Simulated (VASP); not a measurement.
**Mo: 7 runs along one coordinate**

System: Mo (Im-3m, 1 atom in the cell).
Method: Kohn-Sham DFT of a periodic cell, PBEsol, VASP PAW PBE potentials, recommended, no spin polarisation (VASP 6.6.1).

The 7 runs differ only in the geometry, by an even scaling of the cell at fixed fractional positions. The structure derives from a Materials Project entry.

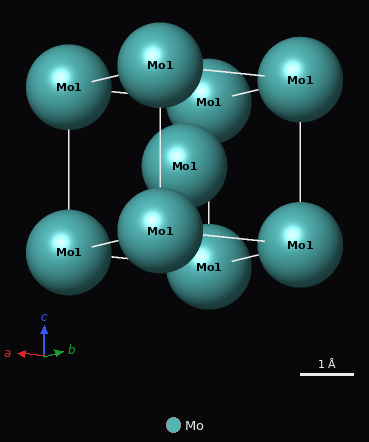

Figure 1. The structure of run 4 (spheres-only view of the cell 2 times as large as that of the calculation, set on its symmetry axes, seen at an oblique angle; atoms are numbered from 1 in the order of the input).

**INCAR of run 4**
```
PREC = Accurate
ENCUT = 520
EDIFF = 1E-7
ISMEAR = -1
SIGMA = 0.05
LREAL = False
LASPH = True
NELM = 80
ALGO = Normal
ISIF = 2
LWAVE = False
LCHARG = False
GGA = PS
NBANDS = 13
```

**KPOINTS of run 4**
```
Automatic mesh
0
Gamma
  12 12 12
```

**POSCAR of run 4**
```
Mo
1.0
   -1.5838089719      1.5838089719      1.5838089719
    1.5838089719     -1.5838089719      1.5838089719
    1.5838089719      1.5838089719     -1.5838089719
Mo
1
Direct
    0.0000000000      0.0000000000      0.0000000000
```

Command:
```bash
cat potpaw_PBE.64/Mo_sv/POTCAR > POTCAR
mpirun -np 1 vasp_std > vasp.out
```

Lattice vectors (Å) and fractional positions of run 4:
```
  -1.583809    1.583809    1.583809
   1.583809   -1.583809    1.583809
   1.583809    1.583809   -1.583809
Mo  0.000000  0.000000  0.000000
```

Run 6 differs from it as follows:
```diff
-   -1.5838089719      1.5838089719      1.5838089719
-    1.5838089719     -1.5838089719      1.5838089719
-    1.5838089719      1.5838089719     -1.5838089719
+   -1.6046509537      1.6046509537      1.6046509537
+    1.6046509537     -1.6046509537      1.6046509537
+    1.6046509537      1.6046509537     -1.6046509537
```

**Results, with one run withheld**

```csv
run,volume per atom (Å³),"free energy per atom, from the lowest run given (meV)",pressure (GPa)
1,14.938,9.86,8.15
2,15.256,0.00,1.75
3,15.574,2.19,−3.99
4,15.892,15.16,−9.14
5,16.209,37.82,−13.75
6,16.527,?,?
7,16.845,108.17,−21.57
```

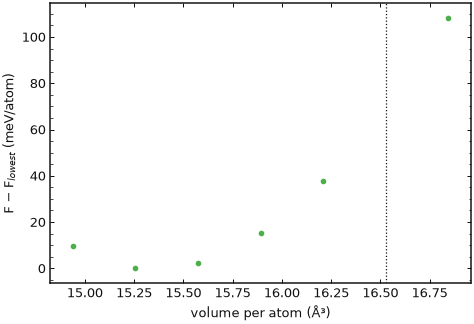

Figure 2. Free energy per atom of the runs given; the dotted line marks run 6.

What should run 6 give?

A cubic polynomial in V^(−2/3) (the Birch–Murnaghan form), fitted to the 6 runs given, misses them by at most 0.04 meV per atom. With x = V^(−2/3) − 0.15905 Å⁻², it reads F = 8.788 − 6585.8 x + 1.1557e+06 x² + 1.3678e+06 x³ (meV per atom). At run 6 it gives 69.11 meV per atom, and the run itself gives 69.12. The slope of the fit gives a pressure −dF/dV of −17.80 GPa there, and the run prints −17.88 GPa. The two needn't agree exactly: the fit is approximate, and the printed stress carries an error of its own. The fit has its minimum at 15.353 Å³ per atom, where V d²F/dV² gives 284 GPa: the bulk modulus at this level, since symmetry fixes the shape and the positions.

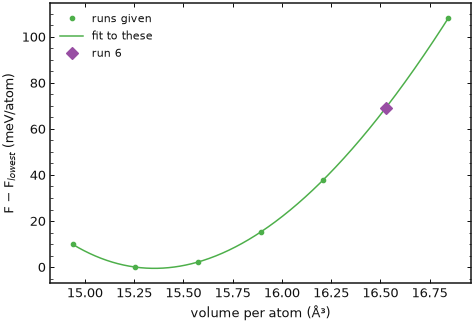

Figure 3. The fit and the withheld run.

**OSZICAR and lines of OUTCAR (run 6)**
```
N       E                     dE             d eps       ncg     rms          rms(c)
DAV:   1     0.914224659090E+02    0.91422E+02   -0.79130E+03  1877   0.109E+03
DAV:   2    -0.114623464099E+02   -0.10288E+03   -0.99122E+02  2152   0.309E+02
DAV:   3    -0.125408175383E+02   -0.10785E+01   -0.10760E+01  2067   0.320E+01
DAV:   4    -0.125432819043E+02   -0.24644E-02   -0.24643E-02  2117   0.185E+00
DAV:   5    -0.125432987522E+02   -0.16848E-04   -0.16847E-04  2112   0.135E-01    0.141E+01
DAV:   6    -0.118208979524E+02    0.72240E+00   -0.91380E-01  1922   0.114E+01    0.328E+00
DAV:   7    -0.117313388517E+02    0.89559E-01   -0.14037E-01  2092   0.420E+00    0.109E+00
DAV:   8    -0.117249542630E+02    0.63846E-02   -0.44046E-03  1982   0.829E-01    0.263E-01
DAV:   9    -0.117249809833E+02   -0.26720E-04   -0.13763E-04  2146   0.142E-01    0.980E-02
DAV:  10    -0.117249904741E+02   -0.94908E-05   -0.78722E-06  1942   0.289E-02    0.498E-03
DAV:  11    -0.117249904112E+02    0.62865E-07   -0.35496E-08  1514   0.201E-03
   1 F= -.11724990E+02 E0= -.11723660E+02  d E =-.266145E-02
[... from OUTCAR:]
  free energy    TOTEN  =       -11.72499041 eV
  energy without entropy =      -11.72232896  energy(sigma->0) =      -11.72365969
 E-fermi :  11.5461     XC(G=0): -13.2158     alpha+bet :-18.9047
  free  energy   TOTEN  =       -11.7249904112 eV
  energy  without entropy=      -11.7223289607  energy(sigma->0) =      -11.72365969
```

Wall times: PBEsol single point, 7.8 s; PBEsol equation of state (6 runs), 8 to 13 s each. They ran on one MPI rank of AMD EPYC 7R13 (Zen 3). This isn't a like-for-like benchmark. The hosts were shared, so the times are rough.
